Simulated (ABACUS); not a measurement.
## Electronic-structure run of PbS (part 2 of 2)

Continued. System: PbS (4 atoms in the cell). Method: Kohn-Sham DFT of a periodic cell, PBE, SPMS ONCV 1.0 PBE, no spin polarisation (ABACUS 3.10.1); cutoff 1360.57 eV, 6×6×6 k-mesh, fermi-dirac of 0.05 eV. The structure derives from a Materials Project entry.

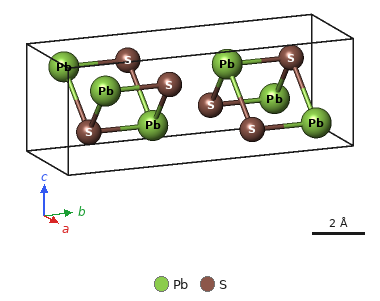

The structure (ball-and-stick view of the cell 2 times as large as that of the calculation, set on its symmetry axes, seen slightly off an axis).

### The program's output, continued
```
----------------------------------------------------------
     Energy           Rydberg                 eV
----------------------------------------------------------
 E_KohnSham     -295.6160034755      -4022.0620672548
 E_Harris       -295.6160686198      -4022.0629535883
 E_Fermi        0.6723876137         9.1483028110
----------------------------------------------------------

 LCAO ALGORITHM --------------- ION=   1  ELEC=   8--------------------------------

 Density error is 2.72704274841e-06
----------------------------------------------------------
     Energy           Rydberg                 eV
----------------------------------------------------------
 E_KohnSham     -295.6160034756      -4022.0620672559
 E_Harris       -295.6159270301      -4022.0610271617
 E_Fermi        0.6723891879         9.1483242284
----------------------------------------------------------

 LCAO ALGORITHM --------------- ION=   1  ELEC=   9--------------------------------

 Density error is 6.64289077284e-07
----------------------------------------------------------
     Energy           Rydberg                 eV
----------------------------------------------------------
 E_KohnSham     -295.6160034756      -4022.0620672559
 E_Harris       -295.6160126321      -4022.0621918365
 E_Fermi        0.6723902131         9.1483381772
----------------------------------------------------------

 LCAO ALGORITHM --------------- ION=   1  ELEC=  10--------------------------------

 Density error is 5.57552235431e-08
----------------------------------------------------------
     Energy           Rydberg                 eV
----------------------------------------------------------
 E_KohnSham     -295.6160034756      -4022.0620672561
 E_KS(sigma->0) -295.6160034664      -4022.0620671311
 E_Harris       -295.6160022194      -4022.0620501649
 E_band         -6.0823476079        -82.7545846840
 E_one_elec     -49.2163634623       -669.6229779265
 E_Hartree      47.8031799746        650.3956301746
 E_xc           -75.2323058573       -1023.5880333376
 E_Ewald        -218.9705141123      -2979.2466859167
 E_entropy(-TS) -0.0000000184        -0.0000002500
 E_descf        0.0000000000         0.0000000000
 E_exx          0.0000000000         0.0000000000
 E_Fermi        0.6723901825         9.1483377617
----------------------------------------------------------

 charge density convergence is achieved
 final etot is -4022.0620673 eV
 EFERMI = 9.1483377617 eV

 STATE ENERGY(eV) AND OCCUPATIONS    NSPIN == 1
 1/52 kpoint (Cartesian) = 0.0000 0.0000 0.0000 (3034 pws)
       1       -7.92158     0.00925926
       2       -7.81287     0.00925926
       3       -7.80494     0.00925926
       4       -7.78220     0.00925926
       5       -7.75938     0.00925926
       6       -7.74506     0.00925926
       7       -7.73817     0.00925926
       8       -7.72955     0.00925926
       9       -7.72856     0.00925926
      10       -7.69205     0.00925926
      11       -4.42552     0.00925926
      12       -2.61502     0.00925926
      13        1.70817     0.00925926
      14        2.69685     0.00925926
      15        4.35463     0.00925926
      16        5.65549     0.00925926
      17        6.21987     0.00925926
      18        6.96224     0.00925926
      19        7.14618     0.00925926
      20        8.12318     0.00925926
      21        13.2782    1.24499e-38
      22        13.4687    2.75612e-40
      23        13.5099    1.20982e-40
      24        14.2390    5.62147e-47
      25        14.4053    2.02103e-48
      26        14.6047    3.74653e-50
      27        14.7702    1.36704e-51
      28        15.6887    1.43697e-59
      29        16.1848    7.06276e-64
      30        18.2754    4.89947e-82

 2/52 kpoint (Cartesian) = 0.040065 -0.013909 0.0000 (3047 pws)
       1       -7.90590      0.0370370
       2       -7.80836      0.0370370
       3       -7.80184      0.0370370
       4       -7.77161      0.0370370
       5       -7.75768      0.0370370
       6       -7.74748      0.0370370
       7       -7.74703      0.0370370
       8       -7.73503      0.0370370
       9       -7.73155      0.0370370
      10       -7.69431      0.0370370
      11       -4.24784      0.0370370
      12       -2.62644      0.0370370
      13        1.35424      0.0370370
      14        2.23136      0.0370370
      15        4.64362      0.0370370
      16        5.90000      0.0370370
      17        6.43647      0.0370370
      18        7.27929      0.0370370
      19        7.44009      0.0370370
      20        8.08250      0.0370370
      21        11.7941    3.86907e-25
      22        13.0947    1.95286e-36
      23        13.2118    1.87717e-37
      24        13.4901    7.18593e-40
      25        13.6476    3.07706e-41
      26        14.2394    2.22945e-46
      27        15.3110    1.09742e-55
      28        16.3902    4.64174e-65
      29        16.4460    1.51998e-65
      30        17.6869    2.53235e-76

 3/52 kpoint (Cartesian) = 0.080130 -0.027818 0.0000 (3050 pws)
       1       -7.86985      0.0370370
       2       -7.81134      0.0370370
       3       -7.79621      0.0370370
       4       -7.76586      0.0370370
       5       -7.76510      0.0370370
       6       -7.75279      0.0370370
       7       -7.74339      0.0370370
       8       -7.73516      0.0370370
       9       -7.73345      0.0370370
      10       -7.70052      0.0370370
      11       -3.76366      0.0370370
      12       -2.73905      0.0370370
      13       0.680589      0.0370370
      14        1.44650      0.0370370
      15        5.45845      0.0370370
      16        6.56130      0.0370370
      17        6.97889      0.0370370
      18        7.52672      0.0370370
      19        7.73759      0.0370370
      20        8.34384      0.0370370
      21        10.4803    9.99084e-14
      22        11.4758    2.25000e-22
      23        11.5734    3.19446e-23
      24        12.2766    2.49459e-29
      25        12.3439    6.48890e-30
      26        14.2337    2.50092e-46
      27        17.0433    9.85540e-71
      28        17.3041    5.35642e-73
      29        17.4263    4.64507e-74
      30        18.0377    2.27252e-79

 4/52 kpoint (Cartesian) = 0.12020 -0.041727 0.0000 (3053 pws)
       1       -7.83647      0.0185185
       2       -7.83130      0.0185185
       3       -7.79376      0.0185185
       4       -7.77482      0.0185185
       5       -7.76985      0.0185185
       6       -7.75087      0.0185185
       7       -7.74549      0.0185185
       8       -7.73088      0.0185185
       9       -7.72210      0.0185185
      10       -7.70469      0.0185185
      11       -3.22289      0.0185185
      12       -3.07653      0.0185185
      13       0.363543      0.0185185
      14        1.08931      0.0185185
      15        6.48906      0.0185185
      16        6.55627      0.0185185
      17        7.23901      0.0185185
      18        7.41698      0.0185185
      19        8.20609      0.0185185
      20        8.23394      0.0185185
      21        10.4222    1.59447e-13
      22        10.4761    5.42614e-14
      23        10.7761    1.34466e-16
      24        11.5280    3.96540e-23
      25        11.7125    9.88909e-25
      26        14.1200    1.21319e-45
      27        17.2933    3.32033e-73
      28        18.8113    2.16919e-86
      29        18.9096    3.03847e-87
      30        18.9481    1.40658e-87

 5/52 kpoint (Cartesian) = 0.080130 0.0000 0.0000 (3047 pws)
       1       -7.87156      0.0185185
       2       -7.81060      0.0185185
       3       -7.80055      0.0185185
       4       -7.75950      0.0185185
       5       -7.75831      0.0185185
       6       -7.75537      0.0185185
       7       -7.74866      0.0185185
       8       -7.74205      0.0185185
       9       -7.73215      0.0185185
      10       -7.69632      0.0185185
      11       -3.80373      0.0185185
      12       -2.69403      0.0185185
      13        1.04751      0.0185185
      14        1.14395      0.0185185
      15        5.09325      0.0185185
      16        6.50906      0.0185185
      17        7.07661      0.0185185
      18        7.58040      0.0185185
      19        7.90560      0.0185185
      20        8.34961      0.0185185
      21        10.1796    2.04298e-11
      22        11.6570    3.00133e-24
      23        11.8232    1.08067e-25
      24        12.0204    2.09687e-27
      25        12.7266    1.53807e-33
      26        14.5367    2.91738e-49
      27        16.9189    5.92861e-70
      28        17.0656    3.15746e-71
      29        17.3881    4.98598e-74
      30        18.1693    8.17191e-81

 6/52 kpoint (Cartesian) = 0.12020 -0.013909 0.0000 (3050 pws)
       1       -7.83664      0.0370370
       2       -7.83117      0.0370370
       3       -7.79622      0.0370370
       4       -7.76815      0.0370370
       5       -7.76814      0.0370370
       6       -7.75063      0.0370370
       7       -7.75030      0.0370370
       8       -7.73734      0.0370370
       9       -7.71787      0.0370370
      10       -7.70375      0.0370370
      11       -3.22647      0.0370370
      12       -3.07183      0.0370370
      13       0.332666      0.0370370
      14        1.13406      0.0370370
      15        5.98241      0.0370370
      16        7.21233      0.0370370
      17        7.22987      0.0370370
      18        7.42905      0.0370370
      19        8.15972      0.0370370
      20        8.24463      0.0370370
      21        10.2077    2.32973e-11
      22        10.4462    1.97361e-13
      23        10.7469    4.82491e-16
      24        11.4877    1.77484e-22
      25        11.7520    8.99310e-25
      26        14.4613    2.63412e-48
      27        17.1013    3.09027e-71
      28        18.4039    1.50028e-82
      29        18.4147    1.20889e-82
      30        19.7066        0.00000

[... levels at 46 further k points ...]

 correction force for each atom along direction 1 is 2.09078e-14
 correction force for each atom along direction 2 is 3.84285e-15
 correction force for each atom along direction 3 is 8.21522e-15
------------------------------------------------------------------------------------------
 TOTAL-FORCE (eV/Angstrom)
------------------------------------------------------------------------------------------
                       Pb1         0.0000000000         0.2847312800         0.0000000000
                       Pb2         0.0000000000        -0.2847312800         0.0000000000
                        S1         0.0000000000        -0.3604404671         0.0000000000
                        S2         0.0000000000         0.3604404671         0.0000000000
------------------------------------------------------------------------------------------

----------------------------------------------------------------
 TOTAL-STRESS (KBAR)
----------------------------------------------------------------
        19.7542933768         0.0000000000         0.0000000000
         0.0000000000        32.2719051949         0.0000000000
         0.0000000000         0.0000000000        20.1083242090
----------------------------------------------------------------
 TOTAL-PRESSURE: 24.044841 KBAR

 --------------------------------------------
 !FINAL_ETOT_IS -4022.0620672561149149 eV
 --------------------------------------------
```

### Standard output
```
ABACUS v3.10.1

               Atomic-orbital Based Ab-initio Computation at UStc

%%%%%%%%%%%%%%%%%%%%%%%%%%%%%%%%%%%%%%%%%%%%%%%%%%%%%%%%%%%%%%%%%%%%%%%%%%%%%%%%%%%%%%%%%%%%%%%%%%%%%%%%%
 Warning: the number of valence electrons in pseudopotential > 4 for Pb: [Xe] 4f14 5d10 6s2 6p2
 Pseudopotentials with additional electrons can yield (more) accurate outcomes, but may be less efficient.
 If you're confident that your chosen pseudopotential is appropriate, you can safely ignore this warning.
%%%%%%%%%%%%%%%%%%%%%%%%%%%%%%%%%%%%%%%%%%%%%%%%%%%%%%%%%%%%%%%%%%%%%%%%%%%%%%%%%%%%%%%%%%%%%%%%%%%%%%%%%

 UNIFORM GRID DIM        : 80 * 80 * 54
 UNIFORM GRID DIM(BIG)   : 16 * 16 * 27
 ---------------------------------------------------------
 Self-consistent calculations for electrons
 ---------------------------------------------------------
 SPIN    KPOINTS         PROCESSORS  THREADS     NBASE
 1       52              4           4           62
 ---------------------------------------------------------
 Use Systematically Improvable Atomic bases
 ---------------------------------------------------------
 ELEMENT ORBITALS        NBASE       NATOM       XC
 Pb      2s2p2d-8au      18          2
 S       2s2p1d-7au      13          2
 ---------------------------------------------------------
 Initial plane wave basis and FFT box
 ---------------------------------------------------------
 -------------------------------------------
 SELF-CONSISTENT :
 -------------------------------------------
 START CHARGE      : atomic
 ITER       ETOT/eV          EDIFF/eV         DRHO
 GE1     -4.02082050e+03   0.00000000e+00   7.3502e-02
 GE2     -4.02187412e+03  -1.05361642e+00   3.1428e-02
 GE3     -4.02206102e+03  -1.86901665e-01   8.5795e-03
 GE4     -4.02206169e+03  -6.63623954e-04   1.3679e-03
 GE5     -4.02206206e+03  -3.75533303e-04   2.0591e-04
 GE6     -4.02206207e+03  -5.61352696e-06   7.4076e-05
 GE7     -4.02206207e+03  -1.23994456e-07   1.0008e-05
 GE8     -4.02206207e+03  -1.10440719e-09   2.7270e-06
 GE9     -4.02206207e+03   3.71229307e-11   6.6429e-07
 GE10    -4.02206207e+03  -2.07269697e-10   5.5755e-08
----------------------------------------------------------------
 TOTAL-STRESS (KBAR)
----------------------------------------------------------------
        19.7542933768         0.0000000000         0.0000000000
         0.0000000000        32.2719051949         0.0000000000
         0.0000000000         0.0000000000        20.1083242090
----------------------------------------------------------------
 TOTAL-PRESSURE: 24.044841 KBAR
```

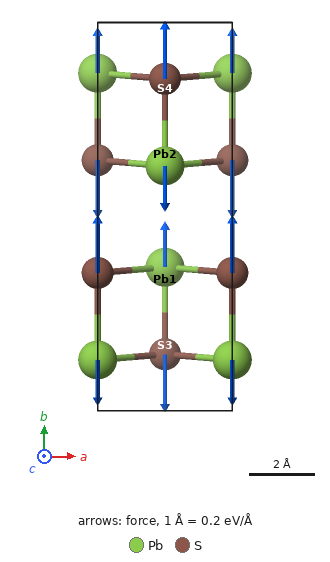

Forces on the atoms as blue arrows (ball-and-stick view of the cell 2 times as large as that of the calculation, set on its symmetry axes, along the c axis; atoms are numbered from 1 in the order of the input). The largest act on S3, S4 (0.36 eV/Å); Pb1, Pb2 (0.28 eV/Å). The geometry is not a stationary point of this energy.

This output came from the following input.

### The input
```python
"""ABACUS run from a structure file: ASE reads it, the script writes STRU, KPT and INPUT."""
import re
import subprocess
from ase.io import read
from ase.units import Bohr

atoms = read("POSCAR")
atoms = atoms[(-atoms.numbers).argsort(kind="stable")]  # ABACUS lists atoms element by element
pseudo = {'Pb': '82_Pb_14_3.0_3.1_pbe_n_v1.0.upf', 'S': '16_S_6_1.8_1.9_pbe_n_v1.0.upf'}
orbital = {'Pb': 'Pb_confined-atom_8au_2s2p2d.orb', 'S': 'S_confined-atom_7au_2s2p1d.orb'}
magmoms = None
kmesh = [6, 6, 6]
params = {
    'suffix': 'PbS',
    'calculation': 'scf',
    'basis_type': 'lcao',
    'pseudo_dir': './',
    'orbital_dir': './',
    'symmetry': 1,
    'dft_functional': 'pbe',
    'ecutwfc': 100,
    'pseudo_rcut': 10,
    'nspin': 1,
    'nbands': 30,
    'ks_solver': 'genelpa',
    'smearing_method': 'fd',
    'smearing_sigma': 0.00367493,
    'scf_thr': 1e-07,
    'scf_nmax': 100,
    'mixing_type': 'broyden',
    'mixing_beta': 0.7,
    'cal_force': 1,
    'cal_stress': 1,
    'out_mul': 1,
    'out_chg': 1,
}

symbols = atoms.get_chemical_symbols()
elements = list(dict.fromkeys(symbols))
lines = ["ATOMIC_SPECIES"] + [f"{e} {atoms.get_masses()[symbols.index(e)]:.4f} {pseudo[e]}" for e in elements]
if orbital:
    lines += ["", "NUMERICAL_ORBITAL"] + [orbital[e] for e in elements]
lines += ["", "LATTICE_CONSTANT", f"{1 / Bohr:.10f}", "", "LATTICE_VECTORS"]
lines += [" ".join(f"{x:.10f}" for x in v) for v in atoms.cell]
lines += ["", "ATOMIC_POSITIONS", "Direct"]
for e in elements:
    lines += ["", e, "0.0", str(symbols.count(e))]
    for i, p in enumerate(atoms.get_scaled_positions(wrap=False)):
        if symbols[i] == e:
            mag = "" if magmoms is None else " mag " + " ".join(str(x) for x in (magmoms[i] if isinstance(magmoms[i], list) else [magmoms[i]]))
            lines.append(" ".join(f"{x:.10f}" for x in p) + " 1 1 1" + mag)
open("STRU", "w").write("\n".join(lines) + "\n")
open("KPT", "w").write("K_POINTS\n0\nGamma\n%d %d %d 0 0 0\n" % tuple(kmesh))
open("INPUT", "w").write("INPUT_PARAMETERS\n" + "".join(f"{k:<20s}{v}\n" for k, v in params.items()))

done = subprocess.run(['mpirun', '-np', '4', 'abacus'])
if done.returncode:
    raise SystemExit(done.returncode)
log = open("OUT.PbS/running_scf.log").read()
print("final energy (eV):", re.findall(r"FINAL_ETOT_IS (\S+)", log))
```

### File POSCAR
```
PbS
1.0
    2.0799526950     -5.9912968650      0.0000000000
    2.0799526950      5.9912968650      0.0000000000
    0.0000000000      0.0000000000      4.2793209400
Pb S
2 2
Direct
    0.1305633500      0.8694366500      0.2500000000
    0.8694366500      0.1305633500      0.7500000000
    0.3547970900      0.6452029100      0.2500000000
    0.6452029100      0.3547970900      0.7500000000
```

### File INPUT
```
INPUT_PARAMETERS
suffix              PbS
calculation         scf
basis_type          lcao
pseudo_dir          ./
orbital_dir         ./
symmetry            1
dft_functional      pbe
ecutwfc             100
pseudo_rcut         10
nspin               1
nbands              30
ks_solver           genelpa
smearing_method     fd
smearing_sigma      0.00367493
scf_thr             1e-07
scf_nmax            100
mixing_type         broyden
mixing_beta         0.7
cal_force           1
cal_stress          1
out_mul             1
out_chg             1
```

### File STRU
```
ATOMIC_SPECIES
Pb 207.2000 82_Pb_14_3.0_3.1_pbe_n_v1.0.upf
S 32.0600 16_S_6_1.8_1.9_pbe_n_v1.0.upf

NUMERICAL_ORBITAL
Pb_confined-atom_8au_2s2p2d.orb
S_confined-atom_7au_2s2p1d.orb

LATTICE_CONSTANT
1.8897261258

LATTICE_VECTORS
2.0799526950 -5.9912968650 0.0000000000
2.0799526950 5.9912968650 0.0000000000
0.0000000000 0.0000000000 4.2793209400

ATOMIC_POSITIONS
Direct

Pb
0.0
2
0.1305633500 0.8694366500 0.2500000000 1 1 1
0.8694366500 0.1305633500 0.7500000000 1 1 1

S
0.0
2
0.3547970900 0.6452029100 0.2500000000 1 1 1
0.6452029100 0.3547970900 0.7500000000 1 1 1
```

### File KPT
```
K_POINTS
0
Gamma
6 6 6 0 0 0
```

Command:
```bash
OMP_NUM_THREADS=1 python run_abacus.py > log
```

### Results in brief

```csv
quantity,value
outcome,converged
space group (tolerance 0.01 Å),Cmcm (63)
electrons treated,40
free energy,−4022.0621 eV
Fermi energy of the self-consistent step,9.148 eV
gap on the k-point mesh,1.15 eV
pressure,2.40 GPa
largest force (length of the vector),0.360 eV/Å
hardware,"4 threads of Intel Xeon (Sapphire Rapids), 16 GiB of memory available, shared host"
```

### Remarks

Points of doubt noted for this run: home made orbitals. Spin–orbit coupling is left out, which matters for Pb.
